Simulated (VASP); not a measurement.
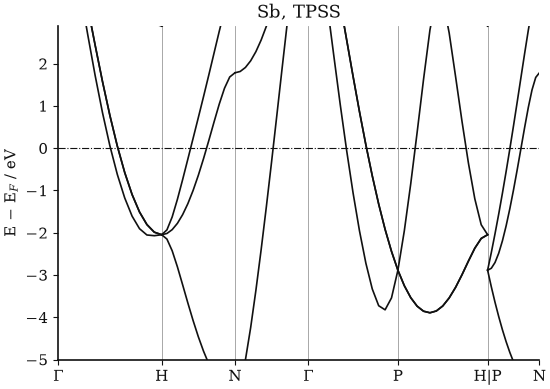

Band structure. Energies are counted from the Fermi level.

Which Bravais lattice do the labels of the path belong to?

A body-centred cubic lattice: the path Γ–H–N–Γ–P–H|P–N runs through the special points of its Brillouin zone.

This input was run:

INCAR:
```
SYSTEM = Sb
PREC     = Accurate       ! precision mode
ENCUT    = 520            ! plane-wave cutoff, eV
EDIFF    = 1E-6           ! SCF threshold, eV
ISMEAR   = -1             ! smearing method
SIGMA    = 0.05           ! smearing width, eV
LREAL    = .False.        ! projectors in reciprocal space
LASPH    = .True.         ! aspherical terms in the spheres
NELM     = 60             ! most SCF steps
ALGO     = Normal         ! electronic algorithm
ISIF     = 2              ! what is computed and relaxed
LWAVE    = .False.        ! write WAVECAR
LCHARG   = .False.        ! write CHGCAR
METAGGA  = TPSS           ! meta-GGA
LMIXTAU  = .True.
```

KPOINTS:
```
Automatic mesh
0
Gamma
  10 10 10
  0 0 0
```

POSCAR:
```
Sb
1.0
   -1.8713408863      1.8713408863      1.8713408863
    1.8713408863     -1.8713408863      1.8713408863
    1.8713408863      1.8713408863     -1.8713408863
Sb
1
Direct
    0.0000000000      0.0000000000      0.0000000000
```

KPOINTS_OPT:
```
path GHNGPH,PN
15
line-mode
reciprocal
 0.0000000000  0.0000000000  0.0000000000  G
 0.5000000000 -0.5000000000  0.5000000000  H

 0.5000000000 -0.5000000000  0.5000000000  H
 0.0000000000  0.0000000000  0.5000000000  N

 0.0000000000  0.0000000000  0.5000000000  N
 0.0000000000  0.0000000000  0.0000000000  G

 0.0000000000  0.0000000000  0.0000000000  G
 0.2500000000  0.2500000000  0.2500000000  P

 0.2500000000  0.2500000000  0.2500000000  P
 0.5000000000 -0.5000000000  0.5000000000  H

 0.2500000000  0.2500000000  0.2500000000  P
 0.0000000000  0.0000000000  0.5000000000  N
```

System: bcc Sb, space group Im-3m (No. 229), 1 atom in the primitive cell.

Method: TPSS, VASP PAW PBE potentials, release 64 (Sb), no spin polarisation, no spin-orbit coupling, 10×10×10 k mesh, 520 eV cutoff, Fermi-Dirac smearing of 0.05 eV (VASP).

Does this material conduct, going by its bands?

A metal: 3 bands cross the Fermi level along this path.

The PAW data sets were made with another functional. Spin-orbit coupling is left out, which matters for Sb. This isn't the form of Sb at room conditions, which is rhombohedral.

The TPSS band structure behind this needed 1.8 min of wall time on one MPI rank of AMD EPYC 7571. Command: `mpirun -np 1 vasp_std > vasp.out`. The host was shared with other jobs, which can slow a run.
